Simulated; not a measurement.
**I: density, localisation and related maps**

Input file:

```
crystal:
  lattice:
    - [0.0, 2.3656004428, 3.9098401324]
    - [2.1922454667, 0.0, 3.9098401324]
    - [2.1922454667, 2.3656004428, 0.0]
  atoms:
    - { symbol: I, position: [0.0, 0.0, 0.0] }
hamiltonian:
  xc: r2scan50
  pseudopotentials: { kind: paw }
kpoints:
  mp_grid: { grid: [5, 5, 5] }
scf:
  occupations: { method: fermi_dirac, width: 0.05 }
output:
  forces: true
  stress: true
  eigenvalues: true
  write_density: true
  write_potential: true
  elf: true
  volumetric_format: npy
```

Command:

```sh
dft run input.yaml --threads 2 --pin off --max-ram 5632MiB --backend cpu --events-out ev --progress --plain --runs-dir out
```

Below, planes, directions and counts refer to the conventional cell (a = 4.38 Å, b = 4.73 Å, c = 7.82 Å, α = 90.00°, β = 90.00°, γ = 90.00°).

Space group Fmmm; a cell that goes back to a database of computed crystals (as listed there, or changed since), not necessarily the ambient phase; computed pressure about −2 GPa in this cell.

These are results of Kohn-Sham DFT of a periodic cell, r2SCAN50, built-in PAW, not measurements.

In a PAW calculation such maps are meaningful between the atoms, not at the nuclei.

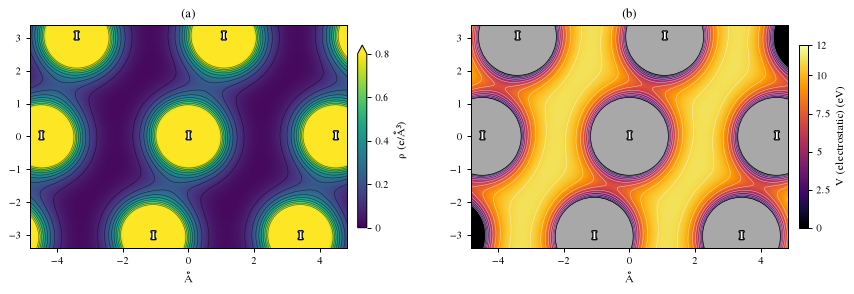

Figure 1. (a) valence electron density; (b) electrostatic potential energy of an electron on the (111) plane of the conventional cell. Grey discs cover the atomic cores in the potential map.

Describe what can be read from this map.

Atoms in the plane: I. I–I (3.23 Å): the density is about 0.22 e/Å³ at the midpoint. Between the atoms the lowest density in this plane is 0.02 e/Å³. Outside the cores the potential energy rises away from the atoms and is highest about 2.3 Å from the nearest atoms; its zero is arbitrary.

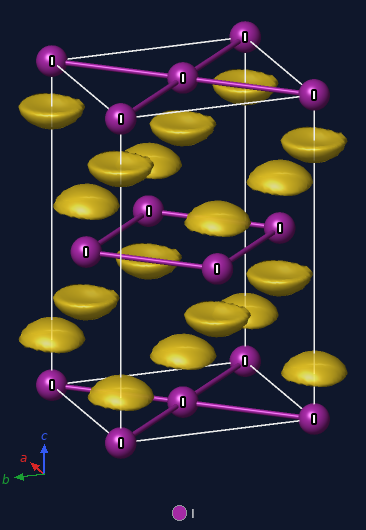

Figure 2. Isosurface of the electron localisation function at 0.8 (yellow), seen at an oblique angle. Only the valence region is drawn (cores and ρ < 0.01 e/Å³ removed). Sticks mark near contacts.

What do the ELF domains correspond to?

At this value the surface marks out eight lobes on I, pointing away from the bonds (lone pairs), counted in one cell of 4 atoms. Regions shared between cells count once. Along the contacts the grid gives the following. I–I (3.23 Å): the ELF is about 0.40 at the midpoint.

Metal or insulator at this level of theory?

It is metallic or semimetallic at this level of theory: no gap opens.

Cost: the r2SCAN50 single point behind this needed 46 s of wall time on 2 threads of Arm Neoverse V1, with a peak memory of 1.2 GiB. The host was shared, so the time is rough. The program was a development build.
